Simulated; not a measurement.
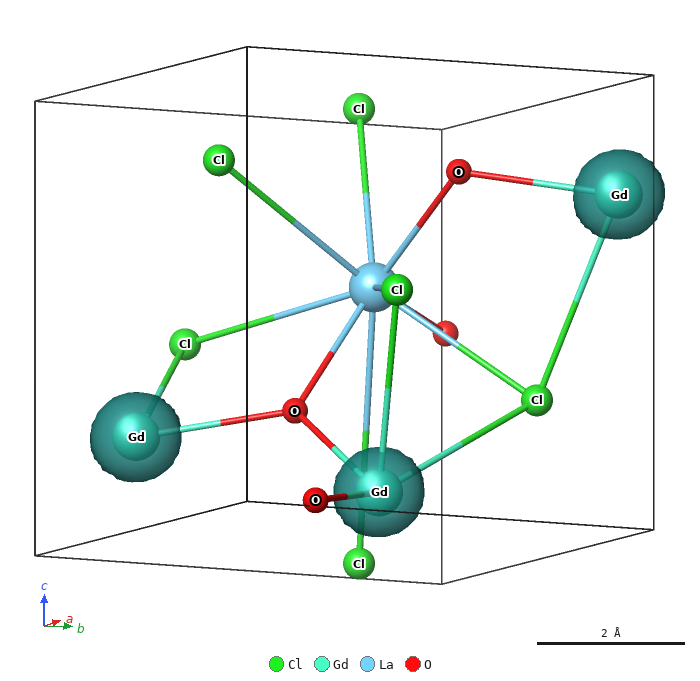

*LaGd$_{3}$Cl$_{4}$O$_{4}$ (amorphous cell). Isosurfaces of the spin density (up minus down) at +2 (teal) and −2 e/Å³ (pink), seen at an oblique angle. Sticks mark near contacts.*

Spin-polarised.

Computed with an electronic-structure code, DFT PBE, scalar-relativistic, plane waves, PAW.

Core electrons are frozen (PAW), and the valence fields are smoothed inside the atomic spheres.

Where is the spin, and how is it ordered?

The spin density sits on Gd: +6.8 μB (×3) in one cell of 12 atoms: parallel moments (a ferromagnetic arrangement) in this solution. The cell of the calculation (12 atoms) carries 21.0 μB of net spin moment. Only one sign reaches the isovalue.

Time and hardware: the PBE single point behind this (12 atoms in its input) needed 22 s on 8 threads of AMD EPYC 7R43 (Zen 3), with a peak memory of 1.5 GiB. The host was shared with other jobs. The program was a development build.
